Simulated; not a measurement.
## A series of single points on GaCo

System: GaCo (2 atoms in the cell).
Method: Kohn-Sham DFT of a periodic cell, PBE, built-in PAW, spin-polarised.

The 7 runs differ only in the geometry, by an even scaling of the cell at fixed fractional positions. The structure derives from an entry of the Crystallography Open Database.

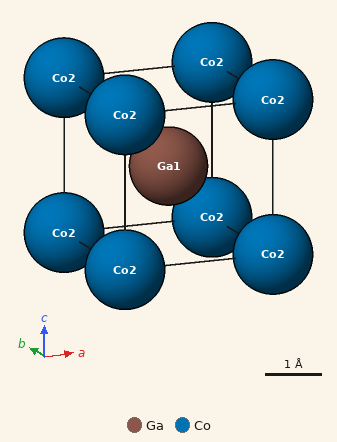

Figure 1. The structure of run 4 (spheres-only view of the cell of the calculation, seen slightly off an axis; atoms are numbered from 1 in the order of the input).

## Input of run 4
```yaml
crystal:
  lattice:
    - [2.878, 0.0, 0.0]
    - [0.0, 2.878, 0.0]
    - [0.0, 0.0, 2.878]
  atoms:
    - { symbol: Ga, position: [0.5, 0.5, 0.5] }
    - { symbol: Co, position: [0.0, 0.0, 0.0], spin: 2.0 }
hamiltonian:
  xc: pbe
  pseudopotentials: { kind: paw }
magnetization:
  spin_polarized: true
kpoints:
  mp_grid: { grid: [9, 9, 9] }
scf:
  occupations: { method: fermi_dirac, width: 0.05 }
output:
  forces: true
  stress: true
  eigenvalues: true
```

Command:
```bash
dft run input.yaml --threads 1 --pin off --max-ram 2560MiB --backend cpu --events-out ev --progress --plain --runs-dir out
```

Run 2 differs from it as follows:
```diff
-    - [2.878, 0.0, 0.0]
-    - [0.0, 2.878, 0.0]
-    - [0.0, 0.0, 2.878]
+    - [2.83910334, 0.0, 0.0]
+    - [0.0, 2.83910334, 0.0]
+    - [0.0, 0.0, 2.83910334]
```

## Results, with one run withheld

```csv
run,volume per atom (Å³),"free energy per atom, from the lowest run given (meV)",pressure (GPa)
1,11.204,30.07,13.54
2,11.442,?,?
3,11.681,3.78,4.49
4,11.919,0.00,0.67
5,12.157,1.57,−2.73
6,12.396,7.94,−5.76
7,12.634,18.53,−8.39
```

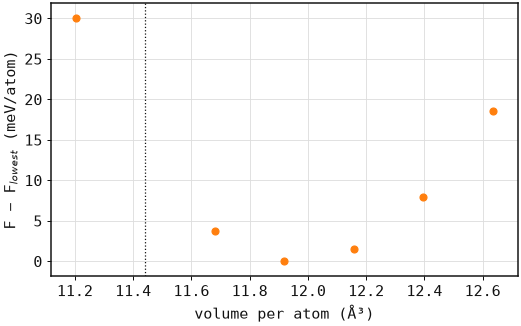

Figure 2. Free energy per atom of the runs given; the dotted line marks run 2.

Estimate the energy of run 2 from the others.

A cubic polynomial in V^(−2/3) (the Birch–Murnaghan form), fitted to the 6 runs given, misses them by at most 0.01 meV per atom. With x = V^(−2/3) − 0.19097 Å⁻², it reads F = −0.07388 − 159.18 x + 4.0538e+05 x² + 7.6499e+05 x³ (meV per atom). At run 2 it gives 13.58 meV per atom, and the run itself gives 13.56. The slope of the fit gives a pressure −dF/dV of 8.75 GPa there, and the run prints 8.76 GPa. The fit has its minimum at 11.964 Å³ per atom, where V d²F/dV² gives 177 GPa: the bulk modulus at this level, since symmetry fixes the shape and the positions.

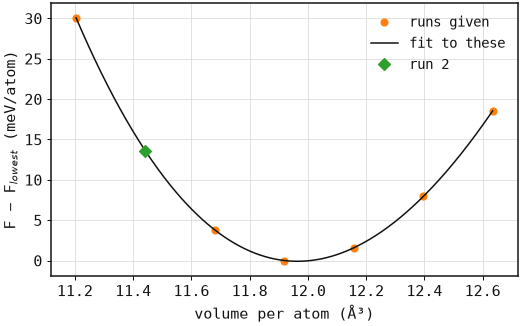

Figure 3. The fit and the withheld run.

## Output, shortened to warnings, some set-up lines, iterations and results (run 2)
```
WARN: the starting moments were not kept: the SCF closed with an absolute magnetisation of 7.7e-6 μB, where they sum to 2 μB in size (1 site). That is at most 0.1 of that sum. Measured as dr2_m measures the in/out step, that magnetisation stands 1.4e-10 eV from none, at or under the dr2_threshold of 1.0e-7 eV: it is no larger than a step whose dr2_m would equal this threshold. The system may hold …
Basis set: ecut = 420 eV, 461 PW (Γ), exchange–correlation on 40×40×40 points (8 copies of the dense FFT grid, shifted against one another)
Symmetry: 48 space group operations
k-points: 35 of 729
Initial density: superposition of atomic densities (chi_scale 0.1, normalization cell)
[...]
SCF iter   1: F=—  HF=-8908.318532 eV  |F-HF|=—  |Δ(HF+E_count)|=         —  Δρ=1.61e-1 (↑1.61e-1 ↓1.16e-1)  dr2=6.44e-1  dr2_m=3.88e0  M=0.429 μB ∫|m|=0.588 μB  β_m=0.30  …
SCF iter   2: F=—  HF=-8908.387731 eV  |F-HF|=—  |Δ(HF+E_count)|=   6.92e-2  Δρ=1.14e-1 (↑9.76e-2 ↓1.14e-1)  dr2=3.73e-1  dr2_m=2.28e0  M=0.358 μB ∫|m|=0.495 μB  β_m=0.65  …
SCF iter   3: F=—  HF=-8911.330584 eV  |F-HF|=—  |Δ(HF+E_count)|=    2.94e0  Δρ=1.58e-1 (↑1.58e-1 ↓8.15e-2)  dr2=7.89e0  dr2_m=3.22e-1  M=0.099 μB ∫|m|=0.202 μB  β_m=0.24  …
SCF iter   4: F=—  HF=-8909.361871 eV  |F-HF|=—  |Δ(HF+E_count)|=    1.97e0  Δρ=5.35e-2 (↑4.92e-2 ↓5.35e-2)  dr2=9.79e-2  dr2_m=5.35e-1  M=0.244 μB ∫|m|=0.343 μB  β_m=0.36  …
SCF iter   5: F=—  HF=-8909.654883 eV  |F-HF|=—  |Δ(HF+E_count)|=   2.93e-1  Δρ=5.85e-3 (↑2.30e-3 ↓5.85e-3)  dr2=6.33e-3  dr2_m=1.73e-3  M=0.126 μB ∫|m|=0.182 μB  β_m=0.68  …
[... 5 lines ...]
SCF iter  11: F=—  HF=-8909.658553 eV  |F-HF|=—  |Δ(HF+E_count)|=   1.26e-7  Δρ=2.14e-5 (↑6.88e-6 ↓2.14e-5)  dr2=6.04e-8  dr2_m=2.64e-8  M=-0.000 μB ∫|m|=0.000 μB  β_m=0.92  …
SCF iter  12: F=—  HF=-8909.658553 eV  |F-HF|=—  |Δ(HF+E_count)|=   1.23e-8  Δρ=4.60e-6 (↑3.17e-6 ↓4.60e-6)  dr2=4.43e-9  dr2_m=5.14e-10  M=-0.000 μB ∫|m|=0.000 μB  β_m=0.79  …
SCF iter  13: F=—  HF=-8909.658553 eV  |F-HF|=—  |Δ(HF+E_count)|=   1.58e-9  Δρ=1.06e-6 (↑1.06e-6 ↓3.16e-7)  dr2=2.61e-10  dr2_m=7.73e-11  M=-0.000 μB ∫|m|=0.000 μB  β_m=0.89 …
SCF iter  14: F=-8909.658553 eV  HF=-8909.658553 eV  |F-HF|=1.82e-11  |Δ(HF+E_count)|=  2.20e-10  Δρ=2.97e-7 (↑1.39e-7 ↓2.97e-7)  dr2=2.52e-11  dr2_m=3.06e-12  M=0.000 μB …
SCF 1 converged in 14 iterations: F = -8909.658553 eV  dr2 = 2.52e-11
WARN: the starting moments were not kept: the SCF closed with an absolute magnetisation of 7.7e-6 μB, where they sum to 2 μB in size (1 site). That is at most 0.1 of that sum. Measured as dr2_m measures the in/out step, that magnetisation stands 1.4e-10 eV from none, at or under the dr2_threshold …
SCF converged after 14 iterations
Magnetization: 0.0000 μB (15.0000 up, 15.0000 down)
Absolute magnetization: 0.0000 μB (∫|ρ↑−ρ↓|, with the PAW one-centre terms)
Spin contamination: 0.0000 ħ² per cell (⟨S²⟩ above its minimum at these occupations)
Per-site moments (μB) at R_I (Å): [(-1.9937515518297402e-7, 1.014228441768815), (7.175433576441111e-6, 1.014228441768815)]
Free energy (F): -8909.658553 eV
Harris-Foulkes:  -8909.658553 eV  (|F-HF|=1.82e-11)
Internal energy: -8909.648599 eV  (E = F + TS)
E sigma→0 (E₀):  -8909.653576 eV
Entropy (-TS):   -0.009954 eV (-4.977 meV/atom)
Fermi energy:    17.764390 eV
--- Per-component energies (eV) ---
  E_band       = -193.252607
  E_kinetic    = 575.421063
  E_local      = -4394.287595  (includes V_loc(G=0)·N_el)
  E_nonlocal   = 884.537397
  E_hartree    = 1957.201827
  E_xc         = -229.849342
  E_vxc        = -265.713927  (∫ρ·V_xc dr)
  E_paw        = -3508.368720  (= ΣΔE_a)
  E_vpaw       = -907.612781  (= ΣTr[D̂ρ^β])
[...]
```

Warnings of the run: starting moments were lost or changed.

Timing: 7 timed runs behind this (PBE single point; inputs of 2 atoms) needed 2.8 to 3.8 s of wall time each (median 2.9 s), on one thread of Intel Xeon at 2.3 GHz. The hosts were shared, and the program was a development build.
